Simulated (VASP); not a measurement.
## Energy of CoSi along an even scaling of the cell

System: CoSi (Pm-3m, 2 atoms in the cell).
Method: Kohn-Sham DFT of a periodic cell, PBE, VASP PAW PBE potentials, recommended, spin-polarised (VASP 6.6.1).

The 7 runs differ only in the geometry, by an even scaling of the cell at fixed fractional positions. The structure derives from a Materials Project entry.

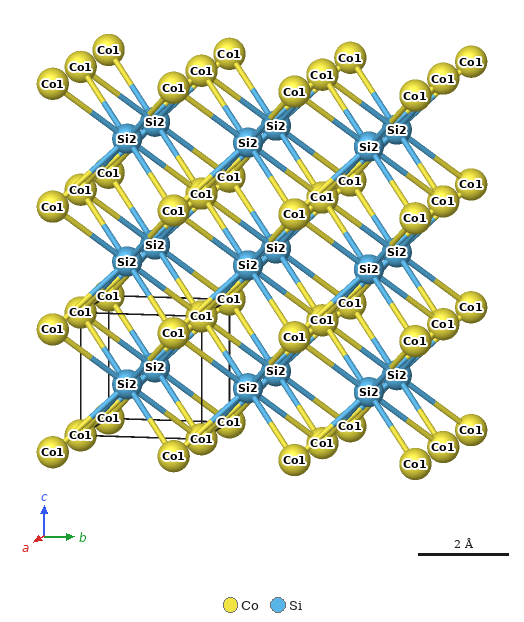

Figure 1. The structure of run 4 (ball-and-stick view of the cell of the calculation, repeated 2 × 3 × 3, seen slightly off an axis; atoms are numbered from 1 in the order of the input).

## INCAR of run 4
```
PREC = Accurate ; ENCUT = 520
EDIFF = 1E-7 ; ISMEAR = -1
SIGMA = 0.05 ; LREAL = False
LASPH = True ; NELM = 150
ALGO = Normal ; ISIF = 2
LWAVE = False ; LCHARG = False
ISPIN = 2 ; MAGMOM = 2 0
LORBIT = 11 ; LMAXMIX = 4
GGA = PE ; NBANDS = 18
```

## KPOINTS of run 4
```
regular mesh
0
Gamma
  10 10 10
```

## POSCAR of run 4
```
CoSi
1.0
    2.7813340000      0.0000000000      0.0000000000
    0.0000000000      2.7813340000      0.0000000000
    0.0000000000      0.0000000000      2.7813340000
Co Si
1 1
Direct
    0.0000000000      0.0000000000      0.0000000000
    0.5000000000      0.5000000000      0.5000000000
```

Command:
```bash
cat potpaw_PBE.64/Co/POTCAR potpaw_PBE.64/Si/POTCAR > POTCAR
mpirun -np 1 vasp_std > vasp.out
```

Run 2 has the same physical settings and fractional positions; its lattice vectors (Å) are:
```
   2.743744    0.000000    0.000000
   0.000000    2.743744    0.000000
   0.000000    0.000000    2.743744
```

## Results, with one run withheld

| run | volume per atom (Å³) | free energy per atom, from the lowest run given (meV) | pressure (GPa) |
| --- | --- | --- | --- |
| 1 | 10.112 | 31.04 | 15.52 |
| 2 | 10.328 | ? | ? |
| 3 | 10.543 | 3.77 | 5.12 |
| 4 | 10.758 | 0.00 | 0.58 |
| 5 | 10.973 | 2.02 | −3.52 |
| 6 | 11.188 | 9.31 | −7.25 |
| 7 | 11.403 | 21.29 | −10.50 |

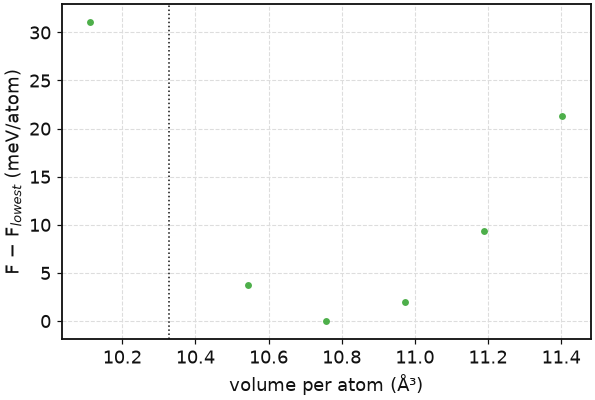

Figure 2. Free energy per atom of the runs given; the dotted line marks run 2.

Fit the runs given and predict run 2.

A cubic polynomial in V^(−2/3) (the Birch–Murnaghan form), fitted to the 6 runs given, misses them by at most 0.02 meV per atom. With x = V^(−2/3) − 0.20447 Å⁻², it reads F = 0.011903 − 279.34 x + 3.8389e+05 x² − 1.5082e+05 x³ (meV per atom). At run 2 it gives 13.85 meV per atom, and the run itself gives 13.92. The slope of the fit gives a pressure −dF/dV of 10.05 GPa there, and the run prints 10.09 GPa. The fit has its minimum at 10.787 Å³ per atom, where V d²F/dV² gives 213 GPa: the bulk modulus at this level, since symmetry fixes the shape and the positions.

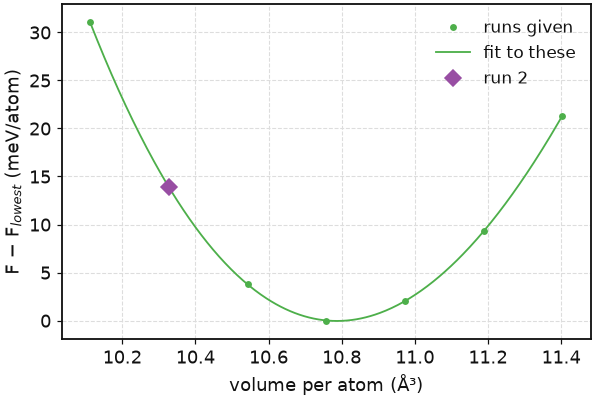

Figure 3. The fit and the withheld run.

## OSZICAR and lines of OUTCAR (run 2)
```
N       E                     dE             d eps       ncg     rms          rms(c)
DAV:   1     0.472931486331E+02    0.47293E+02   -0.50122E+03  4192   0.762E+02
DAV:   2    -0.117924137341E+02   -0.59086E+02   -0.51422E+02  4538   0.167E+02
DAV:   3    -0.145807362918E+02   -0.27883E+01   -0.27210E+01  4702   0.375E+01
DAV:   4    -0.146136172136E+02   -0.32881E-01   -0.32843E-01  4770   0.368E+00
DAV:   5    -0.146143859602E+02   -0.76875E-03   -0.76868E-03  4872   0.573E-01    0.158E+01
DAV:   6    -0.170175109281E+02   -0.24031E+01   -0.32093E+01  4468   0.717E+01    0.163E+01
DAV:   7    -0.132933662287E+02    0.37241E+01   -0.17440E+01  4612   0.482E+01    0.298E+00
DAV:   8    -0.132790285521E+02    0.14338E-01   -0.14175E-01  4710   0.230E+00    0.160E+00
DAV:   9    -0.132653073985E+02    0.13721E-01   -0.22664E-02  5434   0.175E+00    0.624E-01
DAV:  10    -0.132642700763E+02    0.10373E-02   -0.73015E-04  5670   0.228E-01    0.205E-01
DAV:  11    -0.132641745226E+02    0.95554E-04   -0.18453E-04  4890   0.146E-01    0.903E-02
DAV:  12    -0.132641739659E+02    0.55670E-06   -0.11185E-04  5372   0.113E-01    0.350E-02
DAV:  13    -0.132641647264E+02    0.92395E-05   -0.18830E-06  4978   0.112E-02    0.124E-02
DAV:  14    -0.132641640687E+02    0.65769E-06   -0.85211E-07  4500   0.916E-03    0.460E-03
DAV:  15    -0.132641635741E+02    0.49460E-06   -0.36731E-07  2924   0.535E-03    0.104E-03
DAV:  16    -0.132641635236E+02    0.50490E-07   -0.33811E-08  2202   0.202E-03
   1 F= -.13264164E+02 E0= -.13256689E+02  d E =-.149482E-01  mag=     0.5185
[... from OUTCAR:]
  free energy    TOTEN  =       -13.26416352 eV
  energy without entropy =      -13.24921530  energy(sigma->0) =      -13.25668941
 E-fermi :  13.5433     XC(G=0): -13.1505     alpha+bet :-20.9239
  free  energy   TOTEN  =       -13.2641635236 eV
  energy  without entropy=      -13.2492153033  energy(sigma->0) =      -13.25668941
```

Wall time of the runs with 2 atoms in the input: PBE equation of state (6 runs), 22 to 44 s each; PBE single point, 41 s. They ran on one MPI rank of Intel Xeon Platinum 8488C (Sapphire Rapids). The times give a sense of scale, and aren't a controlled comparison. The hosts were shared with other jobs, which can slow a run.
